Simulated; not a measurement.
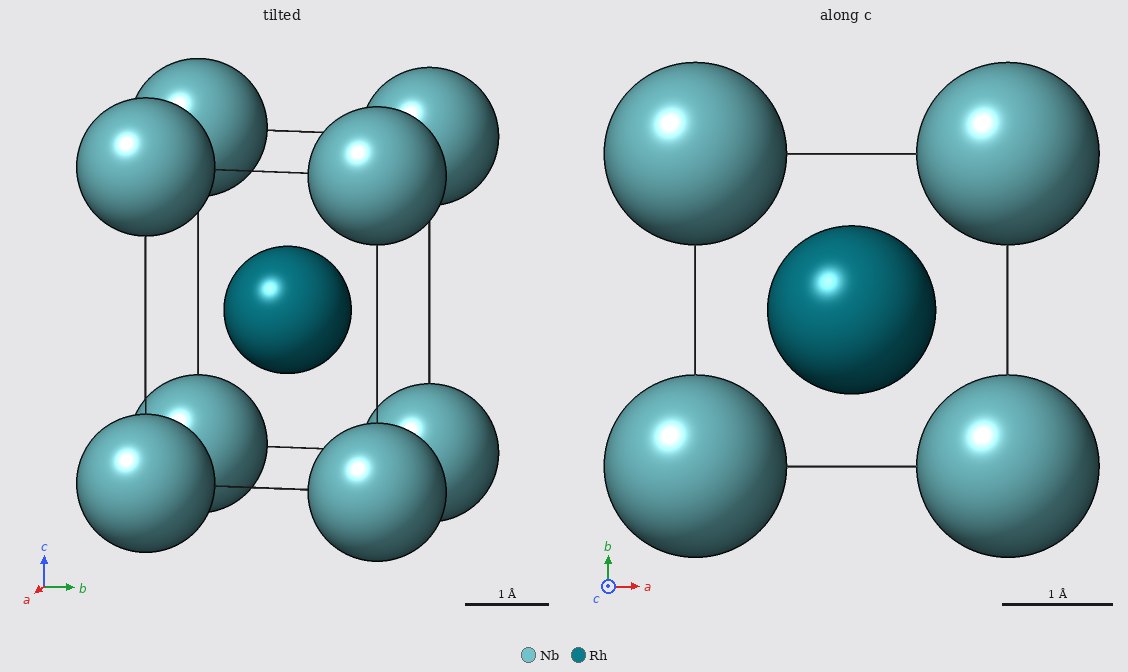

View slightly off an axis and along the c axis, drawn as a spheres-only model. The frame is the conventional unit cell; atoms at its boundary are shown with their periodic copies.

NbRh, CuAu (L1₀) type, space group P4/mmm (No. 123), a = 2.863 Å, b = 2.863 Å, c = 3.874 Å, α = 90.00°, β = 90.00°, γ = 90.00°. Its origin is a structure as deposited in the Crystallography Open Database. Earlier steps of the study may have refined or changed the cell and positions. A calculation with the program used it as input.

This one geometry was computed with an electronic-structure code (DFT, plane waves, PAW) at four levels of theory: PBEsol, PBE, PBE with spin-orbit coupling and r2SCAN.

**Which level gives the highest pressure at this volume, and what does that say about its equilibrium volume?**

Highest: PBE (0.0 GPa) and PBE with spin-orbit coupling (0.0 GPa), which points to the largest equilibrium volume. Lowest, with the smallest volume: PBEsol (-7.9 GPa). Levels within 0.5 GPa of each other can't be told apart.

**How does the band gap change with the level of theory?**

All levels give a metal.

**Collect the results in a table.**

| level | cutoff (eV) | k-mesh of the run's cell | gap (eV) | pressure (GPa) |
| --- | --- | --- | --- | --- |
| PBEsol | 420 | 14×14×12 | metal | -7.9 |
| PBE | 420 | 14×14×12 | metal | 0.0 |
| PBE with spin-orbit coupling | 420 | 14×14×12 | metal | 0.0 |
| r2SCAN | 500 | 14×14×12 | metal | -3.6 |

Gaps are taken on the k-mesh or band path of each run.

Wall-clock times with 2 atoms in the input: PBEsol single point, 26 s; PBE single point, 37 s; r2SCAN single point, 53 s; PBE single point with spin-orbit coupling, 66 s. They ran on one thread of Arm Neoverse V1 or Arm Neoverse V2. Launch command: `dft run input.yaml --threads 1 --pin off --max-ram 2560MiB --backend cpu --events-out ev --progress --plain --runs-dir out`. The times give a sense of scale, and aren't a controlled comparison. The hosts were shared with other jobs. The program was a development build.
